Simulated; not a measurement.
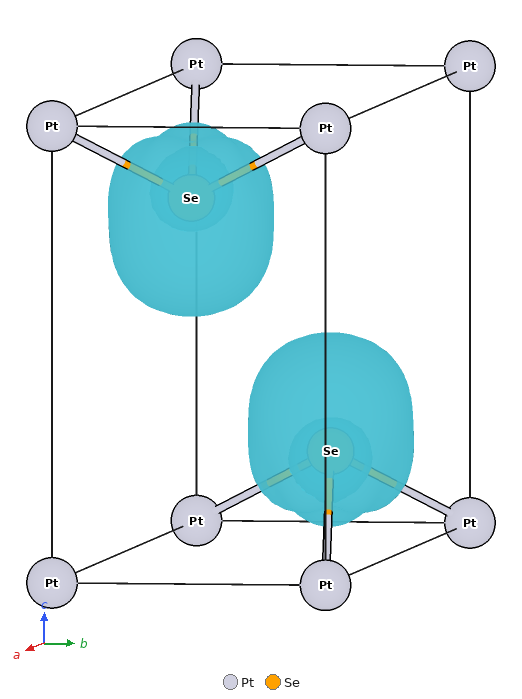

Figure. PtSe2. Isosurface of the ELF at 0.65 (cyan), seen at an oblique angle. Core shells and regions of very low density are left out. Sticks mark near contacts.

Space group P-3m1; a cell that goes back to a database of computed crystals (as listed there, or changed since), not necessarily the ambient phase.

These are results of DFT PBE, scalar-relativistic, plane waves, PAW, not measurements.

```
CELL_PARAMETERS angstrom
3.75156 0.00000 0.00000
-1.87578 3.24895 0.00000
0.00000 0.00000 6.50133
ATOMIC_POSITIONS crystal
Pt 0.00000 0.00000 0.00000
Se 0.66667 0.33333 0.79903
Se 0.33333 0.66667 0.20097
```

Where are the electrons localised?

Answer. The ELF exceeds this value in two regions wrapped around Se (the valence shell of each), counted in one cell of 3 atoms. Any copies at cell faces, edges or corners count once. Profiles from the grid: Pt–Se (2.53 Å): the ELF is about 0.50 at the midpoint.

Does the calculation make it a metal, or give it a gap?

Answer. It is gapped, with a Kohn–Sham gap of 0.88 eV on the k-point mesh (the band edges may lie off the mesh, which would make the gap smaller).

A run of the PBE cell relaxation behind this (3 atoms in its input) took 39 s of wall time on one thread of Intel Xeon Platinum 8375C (Ice Lake), with a peak memory of 0.5 GiB. The command was `dft run input.yaml --threads 1 --pin off --max-ram 2560MiB --backend cpu --events-out ev --progress --plain --runs-dir out`. The host was shared with other jobs. The program was a development build.
